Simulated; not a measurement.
**SnP: density, localisation and related maps**

Input file:

```
crystal:
  lattice:
    - [0.0, 2.739154156, 2.739154156]
    - [2.739154156, 0.0, 2.739154156]
    - [2.739154156, 2.739154156, 0.0]
  atoms:
    - { symbol: Sn, position: [0.4897743193, 0.5102256807, 0.5102256807] }
    - { symbol: P, position: [0.0391909304, -0.0391909304, -0.0391909304] }
basis:
  ecutwfc: 420
kpoints:
  mp_grid: { grid: [14, 14, 14] }
hamiltonian:
  xc: lda
scf:
  occupations: { method: gaussian, width: 0.15 }
output:
  forces: true
  stress: true
  eigenvalues: true
  write_density: true
  write_potential: true
  elf: true
  volumetric_format: npy
```

Run with:

```sh
dft run input.yaml --threads 1 --pin off --max-ram 2048MiB --backend cpu --events-out ev --progress --plain --runs-dir out
```

Below, planes, directions and counts refer to the conventional cell (a = 3.87 Å, b = 3.87 Å, c = 5.48 Å, α = 90.00°, β = 90.00°, γ = 90.00°).

Space group I4mm; a structure from a database of computed crystals, not necessarily the ambient phase; changed on purpose from its base cell (mode 4 frozen in at -0.215 Å, equal normal strain along x and y +0.0000); not relaxed (largest force 1.0 eV/Å); computed pressure about 2 GPa in this cell; computed without spin polarisation.

Theory: DFT LDA, scalar-relativistic, plane waves, PAW.

Core electrons are frozen (PAW), and the valence fields are smoothed inside the atomic spheres.

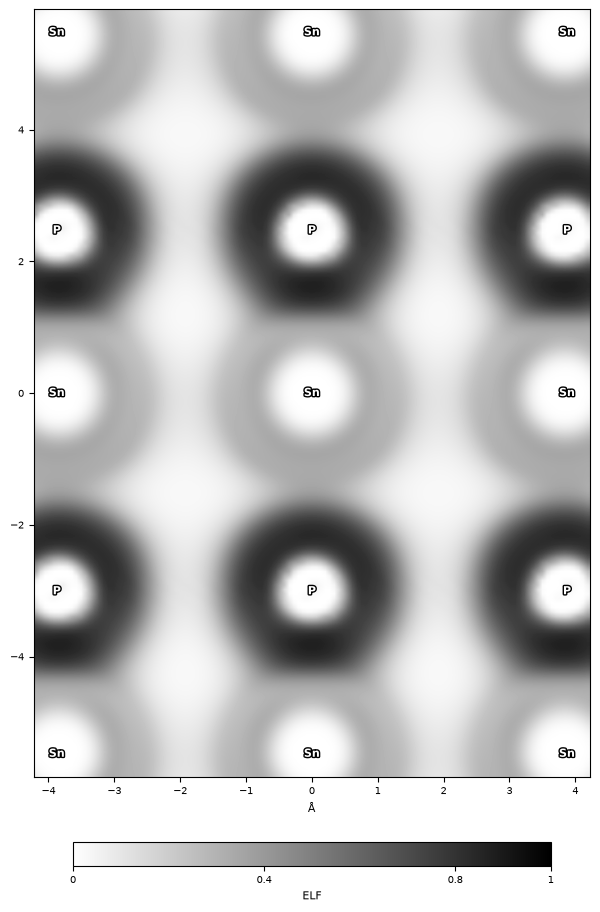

Figure 1. ELF on the (010) plane of the conventional cell.

**Describe what can be read from this map.**

Atoms in the plane: Sn and P.
Sn–P (2.47 Å): the ELF peaks at about 0.85 in the valence shell of P, 0.8 Å from its nucleus, and is about 0.60 at the midpoint.

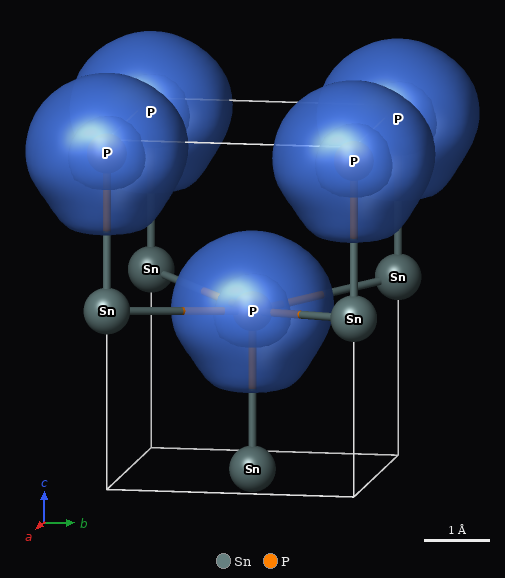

Figure 2. Isosurface of the ELF at 0.6 (blue), seen slightly off an axis. Core shells and regions of very low density are left out. Sticks mark near contacts.

**Where are the electrons localised?**

The surface consists of two regions on P in which the atom's valence shell and bonds are merged, counted in one cell of 4 atoms. Any copies at cell faces, edges or corners count once. Profiles from the grid: Sn–P (2.75 Å): the ELF peaks at about 0.85 in the valence shell of P, 0.9 Å from its nucleus, and is about 0.55 at the midpoint.

**Metal or insulator at this level of theory?**

It is metallic or semimetallic at this level of theory: no gap opens.

Time and hardware: the LDA single point behind this (2 atoms in its input) took 20 s of wall time on one thread of Arm Neoverse V1, with a peak memory of 0.42 GiB. The host was shared, and the program was a development build.
